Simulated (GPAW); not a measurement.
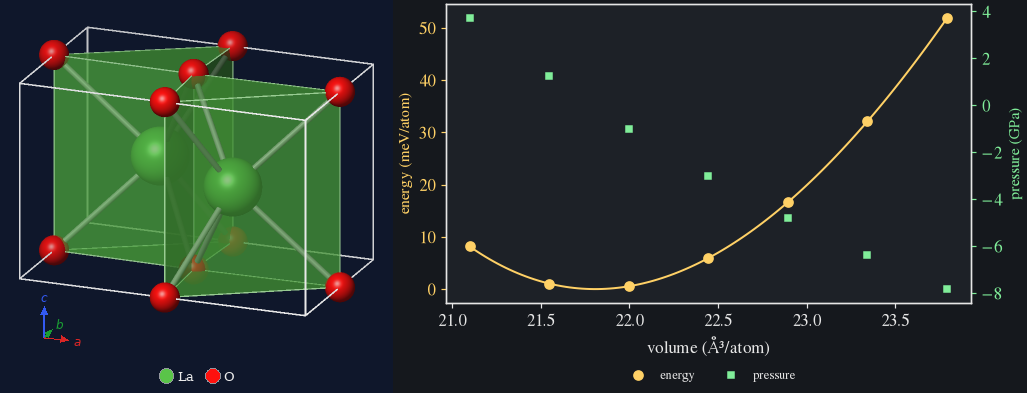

The plot gives the computed energy and pressure against volume for La₂O₃, space group P-62m (No. 189). The conventional cell is drawn beside the plot.

Cell as given: a = 6.267 Å, b = 6.267 Å, c = 3.300 Å, α = 90.00°, β = 90.00°, γ = 120.00°; 5 atoms.

Calculation (GPAW 26.7.0): PAW DFT in plane waves, on a grid or in atomic orbitals, no spin polarisation; energies at scaled volumes of the given cell, shape and fractions fixed, counted from the fit's minimum, third-order Birch-Murnaghan fit. Level: LDA.

- k mesh: 4×4×5
- occupations: Fermi–Dirac
- smearing width: 0.05 eV
- potentials: GPAW PAW data sets (gpaw data 1.2.1)
- wave cutoff: 800 eV
- program settings: basis pw

What equilibrium volume and bulk modulus follow from the curve?

Answer. A third-order Birch–Murnaghan fit gives V0 = 21.81 Å³/atom, B0 = 107 GPa and B′ = 4.2.

What does the pressure do across the range?

Answer. It falls from 3.72 GPa at volume 21.10 Å³/atom to −7.83 GPa at 23.79 Å³/atom, and changes sign near 21.80 Å³/atom.

Keep in mind: compensation charges of f shells cut short; the atomic fractions, and in a volume scan the shape, are frozen while scaling, which makes layered, chain and framework solids too stiff.

Cost: the LDA equation of state behind this (5 atoms in its input) took 8.7 min of wall time on one thread of Arm Neoverse V1. The host was shared with other jobs.
